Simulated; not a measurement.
## Electronic structure of VInO$_{4}$ in real space

Input file:

```
crystal:
  lattice:
    - [4.79535, 0.0, 0.0]
    - [0.0, 5.719575, 0.0]
    - [-0.22876, 0.0, 5.023874]
  atoms:
    - { symbol: V, position: [0.0, 0.825407, 0.25] }
    - { symbol: V, position: [0.0, 0.174593, 0.75] }
    - { symbol: In, position: [0.5, 0.302809, 0.25] }
    - { symbol: In, position: [0.5, 0.697191, 0.75] }
    - { symbol: O, position: [0.210111, 0.095558, 0.452996] }
    - { symbol: O, position: [0.789889, 0.095558, 0.047004] }
    - { symbol: O, position: [0.789889, 0.904442, 0.547004] }
    - { symbol: O, position: [0.210111, 0.904442, 0.952996] }
    - { symbol: O, position: [0.249717, 0.624543, 0.388043] }
    - { symbol: O, position: [0.750283, 0.624543, 0.111957] }
    - { symbol: O, position: [0.750283, 0.375457, 0.611957] }
    - { symbol: O, position: [0.249717, 0.375457, 0.888043] }
kpoints:
  mp_grid: { grid: [6, 4, 6] }
hamiltonian:
  xc: pbe
scf:
  occupations: { method: fermi_dirac, width: 0.02 }
relax:
  f_tol: 0.005
  cell: {}
output:
  write_density: true
  write_potential: true
  elf: true
  volumetric_format: npy
```

Launched as:

```sh
dft run input.yaml --threads 4 --pin off --max-ram 7372MiB --backend cpu --events-out ev --progress --plain --runs-dir out
```

Below, planes, directions and counts refer to the conventional cell (a = 4.78 Å, b = 5.73 Å, c = 4.99 Å, α = 90.00°, β = 91.85°, γ = 90.00°).

The fields are those of the relaxed geometry.

Space group P2/c; a cell that goes back to a database of computed crystals (as listed there, or changed since), not necessarily the ambient phase; started from the database structure prototype, which need not be the ambient phase; computed without spin polarisation.

Level of theory: DFT, PBE, plane waves, PAW.

The density is the valence pseudo-density of a PAW calculation; it isn't the true density close to the nuclei.

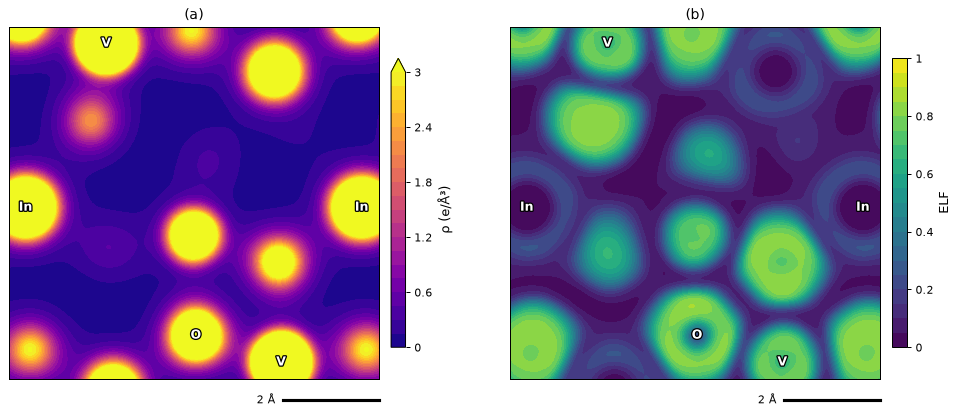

Figure 1. (a) valence charge density (pseudo); (b) ELF on the (111) plane of the conventional cell.

Describe what can be read from this map.

Atoms in the plane: V, In and O. Atoms just off the plane (V, 0.4 Å away, In, 0.3 Å away and O, 0.4 Å away) can leave unmarked features too. V–O (1.87 Å): the density is about 0.92 e/Å³ at the midpoint; the ELF peaks at about 0.80 in the valence shell of O, 0.6 Å from its nucleus, and is about 0.25 at the midpoint: no shared electron pair shows on this line. Between the atoms the lowest density in this plane is 0.04 e/Å³. The features right at V lie inside the PAW spheres, where the map follows smoothed inner orbitals and isn't to be read closely.

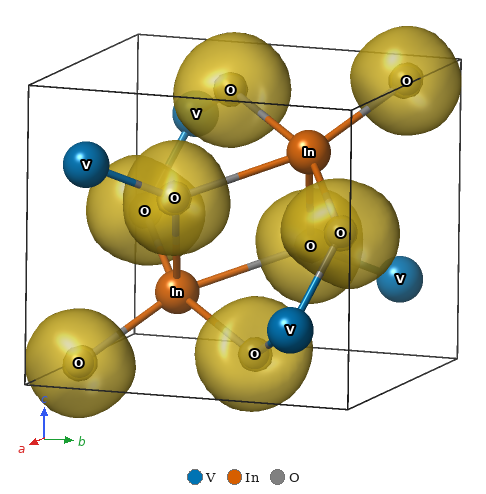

Figure 2. Isosurface of the ELF at 0.6 (yellow), seen slightly off an axis. Only the valence region is drawn (cores and ρ < 0.01 e/Å³ removed). Sticks mark near contacts.

Describe the localisation domains.

The surface consists of eight regions wrapped around O (the valence shell of each), counted in one cell of 12 atoms. Any copies at cell faces, edges or corners count once. Along the contacts the grid gives the following. V–O (1.75 Å): the ELF peaks at about 0.80 in the valence shell of O, 0.5 Å from its nucleus, and is about 0.25 at the midpoint; no shared electron pair shows on this line. In–O (2.10 Å): the ELF peaks at about 0.80 in the valence shell of O, 0.6 Å from its nucleus, and is about 0.15 at the midpoint; no localised pair shows between them.

Does the calculation make it a metal, or give it a gap?

It is gapped, with a Kohn–Sham gap of 1.6 eV at the computed k-points (the band edges may lie off the mesh, which would make the gap smaller).

Run time: the PBE relaxation behind this (12 atoms in its input) took 42 s on 4 threads of Intel Xeon 6975P-C (Granite Rapids), with a peak memory of 0.87 GiB. The host was shared, and the program was a development build.
